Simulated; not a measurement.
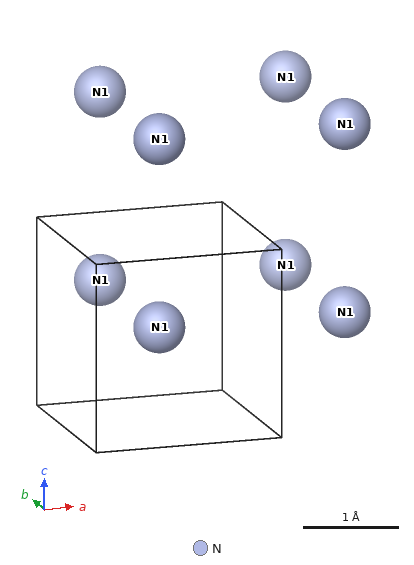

The starting point is a symmetric starting cell of N (made from another compound by putting N in place of As). Style: ball-and-stick. Shown: the cell of the calculation, repeated 2 × 2 × 2 with one cell outlined, slightly off an axis.

Theory: DFT PBE, scalar-relativistic, plane waves, PAW. Set-up: plane-wave cutoff 420 eV; k-point mesh 20 × 20 × 20; occupations gaussian; smearing width 0.1 eV; no spin polarisation.

Now this is done to it. All lengths are scaled by +3.4 % (volume +10.4 %), the atoms keeping their fractional coordinates. No relaxation follows. The starting cell wasn't computed here and needn't be at equilibrium, so the pressure needn't be due to the change alone.

Input file:
```yaml
crystal:
  lattice:
    - [2.1182033251, 0.0, 0.0]
    - [0.0, 2.1182033251, 0.0]
    - [0.0, 0.0, 2.1182033251]
  atoms:
    - { symbol: "N", position: [0.5, 0.5, 0.5] }
basis:
  ecutwfc: 420
kpoints:
  mp_grid: { grid: [20, 20, 20] }
hamiltonian:
  xc: pbe
scf:
  occupations: { method: gaussian, width: 0.1 }
output:
  forces: true
  stress: true
  eigenvalues: true
```

### Predict the response.

The space group stays Pm-3m (No. 221). The pressure is −38.3 GPa (not all of it need come from the change, since the unchanged cell can be under pressure at this level too). All forces vanish by symmetry.

Drawn alike, the variant:

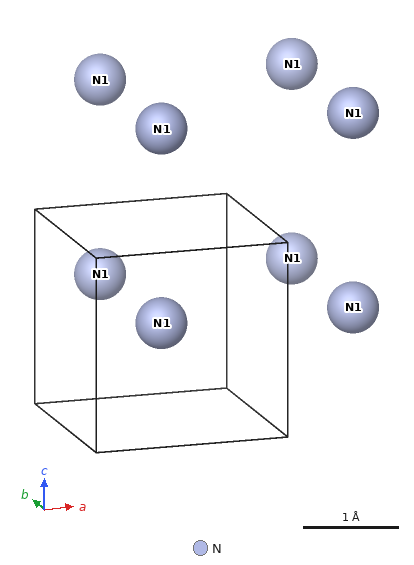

The PBE single point behind this took 2.2 s (wall time) on one thread (processor not recorded). The program was a development build.
